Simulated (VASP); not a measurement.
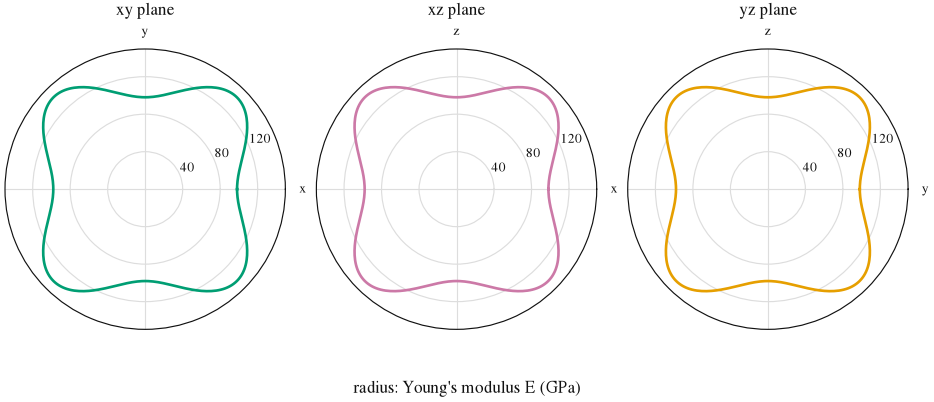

The plot gives the computed Young's modulus as a function of direction in the xy, xz and yz planes.

Method: plane-wave DFT, no spin polarisation; elastic constants in Voigt order on the axes of the given cell (VASP 6.6.1). Level: PBEsol.

For which of these solids was it computed?
A. GaP, F-43m (No. 216), 20.1 Å³/atom
B. CdS, P6_3mc (No. 186), 24.9 Å³/atom
C. Si, P6/mmm (No. 191), 14.7 Å³/atom

A, GaP: E along x, y, z: 98, 98, 98 GPa. The others give: CdS, E along x, y, z: 49.5, 49.5, 65.7 GPa; Si, E along x, y, z: 165, 165, 261 GPa.

Time and hardware: 3 timed runs behind this (PBEsol elastic-constant) took 64 s to 18 min of wall time each, on one MPI rank of Intel Xeon Platinum 8259CL (Skylake/Cascade Lake) or Intel Xeon Platinum 8488C (Sapphire Rapids). Shared hosts.
